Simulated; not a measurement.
Input

```
crystal:
  lattice:
    - [0.0, 3.7080826276, 3.7080826276]
    - [3.7080826276, 0.0, 3.7080826276]
    - [3.7080826276, 3.7080826276, 0.0]
  atoms:
    - { symbol: Sn, position: [0.5, 0.5, 0.5] }
    - { symbol: Sn, position: [0.75, 0.75, 0.75] }
    - { symbol: Sn, position: [0.25, 0.25, 0.25] }
    - { symbol: Se, position: [0.0, 0.0, 0.0] }
hamiltonian:
  xc: pbe
  pseudopotentials: { kind: paw }
kpoints:
  mp_grid: { grid: [6, 6, 6] }
scf:
  occupations: { method: fermi_dirac, width: 0.05 }
output:
  forces: true
  stress: true
  eigenvalues: true
  write_density: true
  write_potential: true
  elf: true
  volumetric_format: npy
```

Run with:

```sh
dft run input.yaml --threads 2 --pin off --max-ram 5120MiB --backend cpu --events-out ev --progress --plain --runs-dir out
```

Below, planes, directions and counts refer to the conventional cell (a = 7.42 Å, b = 7.42 Å, c = 7.42 Å, α = 90.00°, β = 90.00°, γ = 90.00°).

Space group Fm-3m; a cell that goes back to a database of computed crystals (as listed there, or changed since), not necessarily the ambient phase.

All numbers below come from an electronic-structure code, Kohn-Sham DFT of a periodic cell, PBE, built-in PAW.

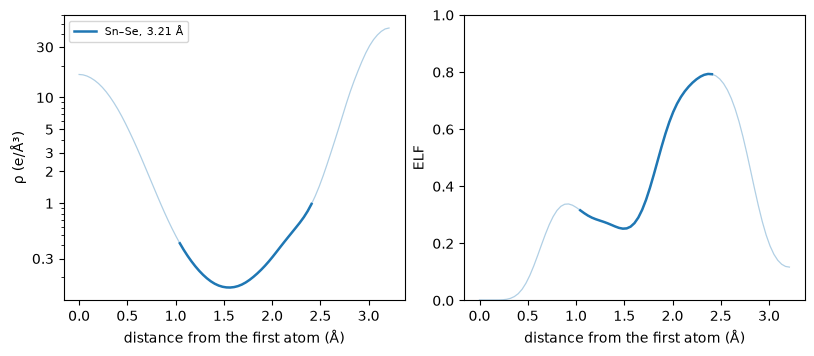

Sn₃Se. Valence charge density (pseudo) and ELF along straight lines between neighbouring atoms. Thin, pale parts lie inside the atomic spheres.

The density is the valence pseudo-density of a PAW calculation; it isn't the true density close to the nuclei.

What can be read from the curves?

Sn–Se (3.21 Å): the density is about 0.16 e/Å³ at the midpoint; the ELF is about 0.25 at the midpoint.

The PBE single point behind this (4 atoms in its input) took 2.7 s of wall time on 2 threads of Arm Neoverse V1, with a peak memory of 0.39 GiB. The host was shared with other jobs. The program was a development build.
